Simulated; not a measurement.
# Geometry relaxation of NbP (part 2 of 2)

The same run, continued: NbP (I4₁md, 4 atoms in the cell); DFT PBE, scalar-relativistic, plane waves, PAW, no spin polarisation; cutoff 420 eV, 14×14×14 k-mesh, Gaussian smearing of 0.05 eV. The structure derives from a Materials Project entry. It belongs to a series of runs on one base structure; here: volume × 1.040.

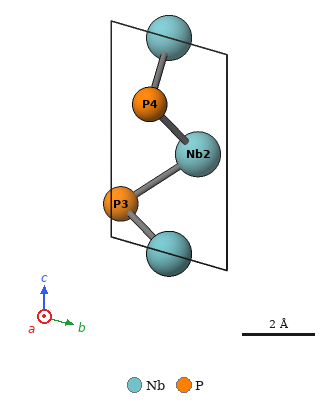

*The geometry at step 3 of the log (ball-and-stick view of the reduced cell, along the a axis; atoms are numbered from 1 in the order of the input).*

```
basis re-selected at this cell: Δ(F+E_penalty+E_count) = +1.834e-7 eV, ΔP = +0.000 GPa vs the last step (what re-selecting the basis moved, of the pressure what is left beyond the Pulay correction that the steps carried, after the strain that the cell walked since its last selection, with what the two solves' SCF thresholds leave and, on support functions, any second-order correction that the steps lacked; it is no measure of the basis error at this ecutwfc). The dense FFT grid was sized anew with the basis: this SCF ran on 32×45×24 points, the steps before it on 36×45×24, so part of this shift can come from that change (see relax.cell in the input reference). This SCF's stress stands 8.46e-3 GPa from its target on what of the cell is left free (relax.cell.stress_tol is 1.00e-1 GPa) and its largest allowed force component is 2.60e-3 eV/Å (relax.f_tol is 1.00e-2 eV/Å): within both
SCF converged after 7 iterations
Free energy (F): -10620.014440 eV
Harris-Foulkes:  -10620.014440 eV  (|F-HF|=0.00e0)
Internal energy: -10620.013873 eV  (E = F + TS)
E sigma→0 (E₀):  -10620.014156 eV
Entropy (-TS):   -0.000567 eV (-0.142 meV/atom)
Fermi energy:    14.292177 eV
--- Per-component energies (eV) ---
  E_band       = -167.986213
  E_kinetic    = 928.826992
  E_local      = -1767.878750  (includes V_loc(G=0)·N_el)
  E_nonlocal   = 304.380369
  E_hartree    = 572.448809
  E_xc         = -475.607454
  E_vxc        = -549.624515  (∫ρ·V_xc dr)
  E_paw        = -7284.574238  (= ΣΔE_a)
  E_vpaw       = -228.587948  (= ΣTr[D̂ρ^β])
  E_aug_tail   = 0.000021  (compensation charges beyond the density's cutoff)
  E_ewald      = -2897.609621
  E_smearing   = -0.000567  (= −TS)
  E_closure    = 0.000000  (closes the sum)
  Σ components = -10620.014440   (vs F -10620.014440, Δ=0.00e0)
--- Forces (eV/Å), atoms counted from 1 ---
  atom   1  Nb    -0.00000000     0.00000000     0.00260489
  atom   2  Nb     0.00000000     0.00000000     0.00260489
  atom   3  P      0.00000000     0.00000000    -0.00260488
  atom   4  P      0.00000000    -0.00000000    -0.00260488
  max |Σ_I F_I| component: 1.08e-8 eV/Å
--- Stress (GPa, compression-positive) ---
       -6.743336      -0.000000      -0.000000
       -0.000000      -6.743336      -0.000000
       -0.000000      -0.000000      -6.730650
  P = ⅓ Tr σ = -6.7391 GPa (-67.391 kbar)
--- Band table (eV; the first three rows and the last of 244) ---
  k-point 0: bands = ["-40.7394", "-40.7088", "-16.9654", "-16.8019", "-16.8019", "-16.6685", "-16.6685", "-16.6346", "1.7410", "4.0098", "8.2677", "11.3612", "12.0986", "12.0986", "12.2417", "12.6286", "12.9422", "12.9422", "15.0927", "15.8006", "16.8012", "17.2806"]
  k-point 1: bands = ["-40.7376", "-40.7077", "-16.9593", "-16.8142", "-16.8112", "-16.6815", "-16.6778", "-16.6328", "1.8721", "4.0534", "8.3430", "11.1453", "11.9923", "12.0915", "12.1007", "12.4402", "12.9835", "13.1057", "14.8853", "15.4985", "16.7991", "16.9689"]
  k-point 2: bands = ["-40.7324", "-40.7048", "-16.9438", "-16.8476", "-16.8352", "-16.7132", "-16.7031", "-16.6326", "2.2416", "4.1573", "8.5970", "10.6244", "11.3990", "11.6753", "11.7549", "12.5321", "13.3182", "13.4007", "14.6162", "14.8464", "16.5623", "16.9991"]
  k-point 243: bands = ["-40.7241", "-40.7241", "-16.8083", "-16.8083", "-16.8024", "-16.8024", "-16.6619", "-16.6619", "2.6695", "2.6695", "10.3263", "10.3263", "11.6628", "11.6628", "11.7511", "11.7511", "13.7245", "13.7245", "15.4248", "15.4248", "16.4568", "16.4568"]
--- Relaxed structure (3 steps of the walk, 2 accepted, 1 SCFs on fresh bases) ---
  F+E_penalty+E_count = -10620.01444012 eV   max|allowed force component| = 2.605e-3 eV/Å   (the final SCF, on the basis selected at the relaxed cell)
  cell:  # Å, volume = 66.5801 Å³
    - [-1.6916078195158144, 1.6916078195158144, 5.8168108758375885]
    - [1.6916078195158144, -1.6916078195158144, 5.8168108758375885]
    - [1.6916078195158144, 1.6916078195158144, -5.8168108758375885]
  atoms:
    - { symbol: Nb, position: [0.49981739935452313, 0.49981739935452313, -2.8833732345639666e-34] }
    - { symbol: Nb, position: [0.24981739935452313, 0.7498173993545231, 0.5] }
    - { symbol: P, position: [0.082811170645477, 0.082811170645477, 1.4960681758420104e-34] }
    - { symbol: P, position: [0.8328111706454773, 0.33281117064547705, 0.5000000000000001] }
```

Trajectory as extended XYZ (Å, eV, eV/Å), 4 frames, from step=1 to step=4
```
4
Lattice="-1.6933 1.6933 5.8051 1.6933 -1.6933 5.8051 1.6933 1.6933 -5.8051" Properties=species:S:1:pos:R:3:forces:R:3 step=1 energy=-10620.01422 pressure_GPa=-6.79
Nb    0.0000    0.0000    5.8040    0.0000   0.0000  -0.0038
Nb    1.6933    0.0000    2.9014    0.0000   0.0000  -0.0038
P     0.0000    0.0000    0.9604    0.0000   0.0000   0.0038
P     0.0000    1.6933    3.8630    0.0000   0.0000   0.0038
4
Lattice="-1.6895 1.6895 5.8311 1.6895 -1.6895 5.8311 1.6895 1.6895 -5.8311" Properties=species:S:1:pos:R:3:forces:R:3 step=2 energy=-10620.01410 pressure_GPa=-6.67 accepted=F
Nb    0.0000    0.0000    5.8274    0.0000   0.0000   0.0174
Nb    1.6895    0.0000    2.9118    0.0000   0.0000   0.0174
P     0.0000    0.0000    0.9673    0.0000   0.0000  -0.0174
P     0.0000    1.6895    3.8829    0.0000   0.0000  -0.0174
4
Lattice="-1.6916 1.6916 5.8168 1.6916 -1.6916 5.8168 1.6916 1.6916 -5.8168" Properties=species:S:1:pos:R:3:forces:R:3 step=3 energy=-10620.01444 pressure_GPa=-6.74
Nb    0.0000    0.0000    5.8147    0.0000   0.0000   0.0026
Nb    1.6916    0.0000    2.9063    0.0000   0.0000   0.0026
P     0.0000    0.0000    0.9634    0.0000   0.0000  -0.0026
P     0.0000    1.6916    3.8718    0.0000   0.0000  -0.0026
4
Lattice="-1.6916 1.6916 5.8168 1.6916 -1.6916 5.8168 1.6916 1.6916 -5.8168" Properties=species:S:1:pos:R:3:forces:R:3 step=4 energy=-10620.01444 pressure_GPa=-6.74
Nb    0.0000    0.0000    5.8147    0.0000   0.0000   0.0026
Nb    1.6916    0.0000    2.9063    0.0000   0.0000   0.0026
P     0.0000    0.0000    0.9634    0.0000   0.0000  -0.0026
P     0.0000    1.6916    3.8718    0.0000   0.0000  -0.0026
```

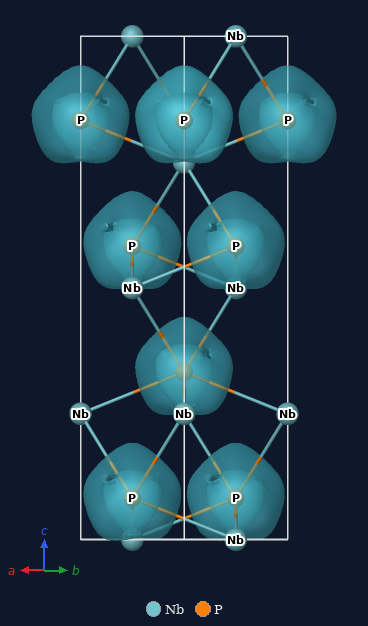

*Isosurface of the ELF at 0.7 (cyan), seen along [110]. Only the valence region is drawn (cores and ρ < 0.01 e/Å³ removed). Sticks mark near contacts. The outline is the cell set on symmetry axes.*

Along the contacts the grid gives the following. Nb–P (2.58 Å): the ELF is about 0.35 at the midpoint; a polar contact without a shared pair, in a metal. In a PAW calculation such maps are meaningful between the atoms, not at the nuclei.

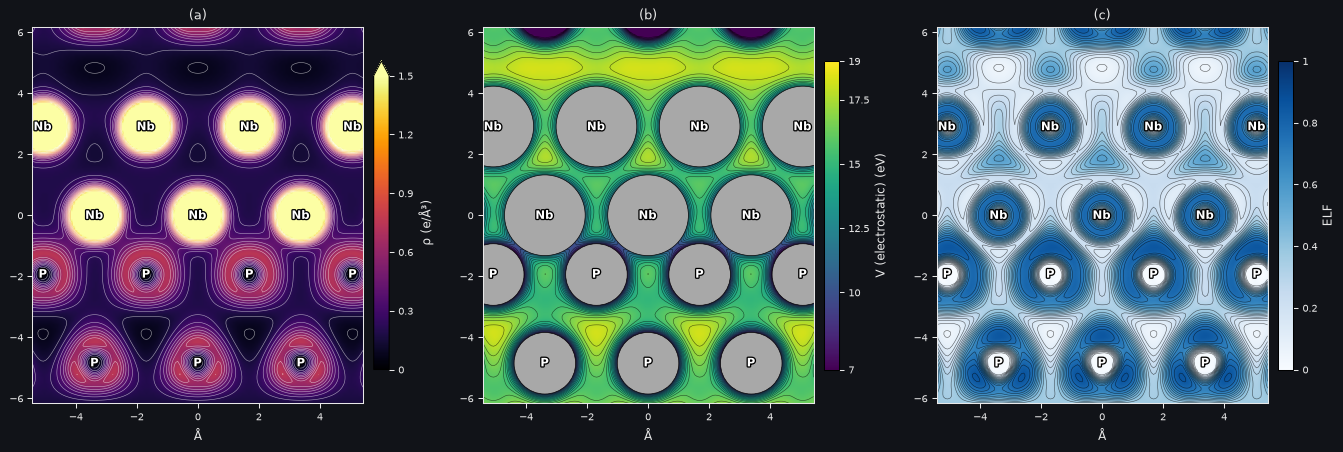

*(a) valence pseudo-density; (b) electrostatic potential energy of an electron; (c) electron localisation function on the (100) plane of the conventional cell. Grey discs, where drawn, cover atomic cores.*

Nb–P (2.58 Å): the density is about 0.41 e/Å³ at the midpoint; the ELF is about 0.35 at the midpoint; no shared pair; the contact is polar. Away from the nuclei the density in this plane falls to 0.07 e/Å³ at its lowest. The ELF has a maximum of about 0.55 in the space between the atoms. The strong features right at Nb lie inside the PAW spheres (semicore, d or f shells) and say nothing about bonding. Outside the cores the potential energy rises away from the atoms and is highest about 2.0 Å from the nearest atoms; outside the discs it spans about 11 eV, and its zero is arbitrary.

The run was set up as follows.

Input
```yaml
crystal:
  lattice:
    - [-1.6933159992, 1.6933159992, 5.8050810552]
    - [1.6933159992, -1.6933159992, 5.8050810552]
    - [1.6933159992, 1.6933159992, -5.8050810552]
  atoms:
    - { symbol: Nb, position: [0.499905135, 0.499905135, 0.0] }
    - { symbol: Nb, position: [0.249905135, 0.749905135, 0.5] }
    - { symbol: P, position: [0.082723435, 0.082723435, 0.0] }
    - { symbol: P, position: [0.832723435, 0.332723435, 0.5] }
basis:
  ecutwfc: 420
  ecutrho_ratio: 4
kpoints:
  mp_grid: { grid: [14, 14, 14] }
hamiltonian:
  xc: pbe
scf:
  occupations: { method: gaussian, width: 0.05 }
output:
  forces: true
  stress: true
  eigenvalues: true
  write_density: true
  write_potential: true
  elf: true
  volumetric_format: npy
relax:
  f_tol: 0.01
  max_steps: 40
  cell: { stress_tol: 0.1, fix: [volume] }
```

Launched with:
```bash
dft run input.yaml --threads 4 --pin off --max-ram 7168MiB --backend cpu --events-out ev --progress --plain --runs-dir out
```

Key numbers

| quantity | value |
| --- | --- |
| outcome | converged |
| space group (tolerance 0.01 Å) | I4₁md (109) |
| electrons treated | 36 |
| free energy | −10620.0144 eV |
| Fermi energy | 14.292 eV |
| gap on the k-point mesh | none (metallic) |
| pressure | −6.74 GPa |
| final volume | 66.58 Å³ |
| largest force (length of the vector) at the end | 0.003 eV/Å |
| final cell | a = 6.290 Å, b = 6.290 Å, c = 6.290 Å, α = 148.80°, β = 148.80°, γ = 44.71° |
| hardware | 4 threads of Arm Neoverse V1, 24 GiB of memory available, shared host |
| wall time | 58 s (CPU time 3.8 min) |
| peak memory | 0.69 GiB |

Remarks

The cell is under a tension of 6.7 GPa at this level, so it is not at its volume of zero pressure.
